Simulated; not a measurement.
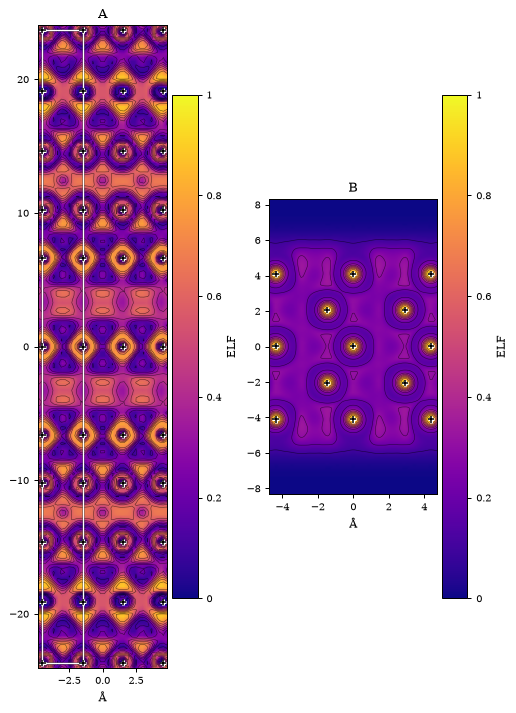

The electron localisation function of 2 systems, each on a plane through atoms (crosses mark nuclei in the plane).

All numbers below come from DFT r2SCAN, scalar-relativistic, plane waves, PAW.

System 1: Cu (slab), the (110) plane of the calculation cell, a cut from vacuum to vacuum. Computed without spin polarisation.

System 2: Ti5Al2C3, the (100) plane of the conventional cell. Space group R-3m; a cell that goes back to a database of computed crystals (as listed there, or changed since), not necessarily the ambient phase; computed pressure about 12 GPa in this cell; computed without spin polarisation.

```
Ti Al C
1.0
     3.00083    0.00000    0.00000
    -1.50042    2.59880    0.00000
     0.00000    0.00000   47.33883
Ti Al C
15 6 9
Direct
  0.33333 0.66667 0.16667
  0.00000 0.00000 0.50000
  0.66667 0.33333 0.83333
  0.66667 0.33333 0.11692
  0.33333 0.66667 0.45025
  0.00000 0.00000 0.78358
  0.66667 0.33333 0.02414
  0.33333 0.66667 0.35747
  0.00000 0.00000 0.69081
  0.00000 0.00000 0.30919
  0.66667 0.33333 0.64253
  0.33333 0.66667 0.97586
  0.00000 0.00000 0.21642
  0.66667 0.33333 0.54975
  0.33333 0.66667 0.88308
  0.33333 0.66667 0.26295
  0.00000 0.00000 0.59628
  0.66667 0.33333 0.92961
  0.33333 0.66667 0.07039
  0.00000 0.00000 0.40372
  0.66667 0.33333 0.73705
  0.66667 0.33333 0.19362
  0.33333 0.66667 0.52696
  0.00000 0.00000 0.86029
  0.00000 0.00000 0.13971
  0.66667 0.33333 0.47304
  0.33333 0.66667 0.80638
  0.00000 0.00000 0.00000
  0.66667 0.33333 0.33333
  0.33333 0.66667 0.66667
```

Q: Which map belongs to which system?

A: Panel A is system 2, Ti5Al2C3: the plane holds Ti, Al and C. Panel B is system 1, Cu: the plane holds Cu. Cu–Cu (2.52 Å): the ELF is about 0.20 at the midpoint; no shared electron pair shows on this line.

Of two timed runs behind this (inputs of 5 to 10 atoms), the shorter took 20 s of wall time and the longer 6.8 min, on 2 threads of AMD EPYC 9R45 (Zen 5) or virtual AMD Turin (Zen 5). For example: r2SCAN relaxation, 20 s. Launch command: `dft run input.yaml --threads 2 --pin off --max-ram 5120MiB --backend cpu --events-out ev --progress --plain --runs-dir out`. The hosts were shared, so the times are rough. The program was a development build.
